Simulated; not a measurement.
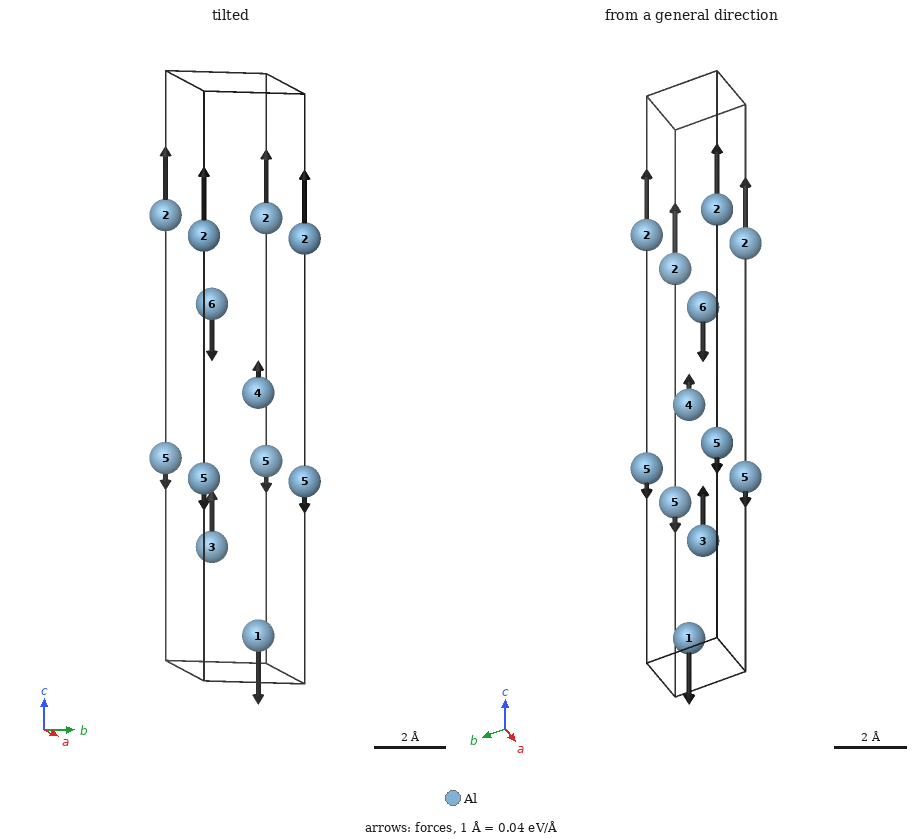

The crystal in a spheres-only representation, seen slightly off an axis and from a general direction. The wireframe shows the simulation cell. The arrows are the computed forces on the atoms.

System: Al. Level of theory and settings: DFT PBE, scalar-relativistic, plane waves, PAW, plane-wave cutoff 420 eV, a 19×19×4 grid in reciprocal space, Gaussian smearing of 0.15 eV, no spin polarisation.

> Are the atoms in equilibrium?

No. The atoms still feel forces of up to about 0.063 eV/Å, above a usual threshold of 0.01 to 0.03 eV/Å.

> Where does the largest force act?

Al1 and Al2, about 0.063 eV/Å.

It goes back to a structure as deposited in the Crystallography Open Database. The crystal was then opened or pressed together across a cut. The program was used for an electronic-structure calculation on it.

Run time: the PBE single point behind this (6 atoms in its input) took 8.5 s of wall time on 2 threads of Arm Neoverse V1, with a peak memory of 0.5 GiB. The host was shared with other jobs. The program was a development build.
